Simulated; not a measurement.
The coordinates of a crystal:

```
Y Hg
1.0
     3.64518    0.00000    0.00000
     0.00000    3.64518    0.00000
     0.00000    0.00000    3.68200
Y Hg
1 1
Cartesian
  1.8226 1.8226 1.8410
  0.0000 0.0000 0.0000
```

Say what kind of structure these coordinates give.

Chemical formula YHg. Strictly the space group is P4/mmm (No. 123, within 0.01 Å). It is a distorted form of a primitive cubic structure, space group Pm-3m (No. 221) within 0.25 Å: caesium chloride (CsCl, B2) type. There are 2 atoms in the cell: 1 Y, 1 Hg. The neighbours of Y are eight Hg in a cubic arrangement at 3.17 Å. Each Hg atom is coordinated by eight Y in a cubic arrangement at 3.17 Å. The bonds build a three-dimensional framework.

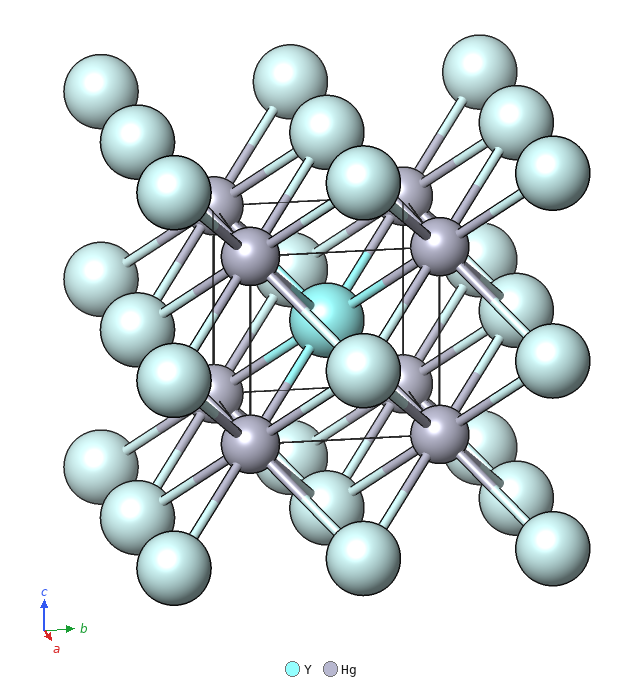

Crystal structure, ball-and-stick style, seen slightly off an axis. One unit cell is framed, with atoms on its boundary repeated. Every bond is drawn to its end, so some atoms lie outside the box, in fainter colours.

It goes back to a structure as deposited in the Crystallography Open Database. The cell was then strained or its atoms displaced on purpose. The program was used for an electronic-structure calculation on it.

Timing: the run behind this (2 atoms in its input) took 14 s (wall time) on one thread of Arm Neoverse V2, with a peak memory of 0.59 GiB. Command: `dft run input.yaml --threads 1 --pin off --max-ram 3072MiB --backend cpu --events-out ev --progress --plain --runs-dir out`. The host was shared with other jobs. The program was a development build.
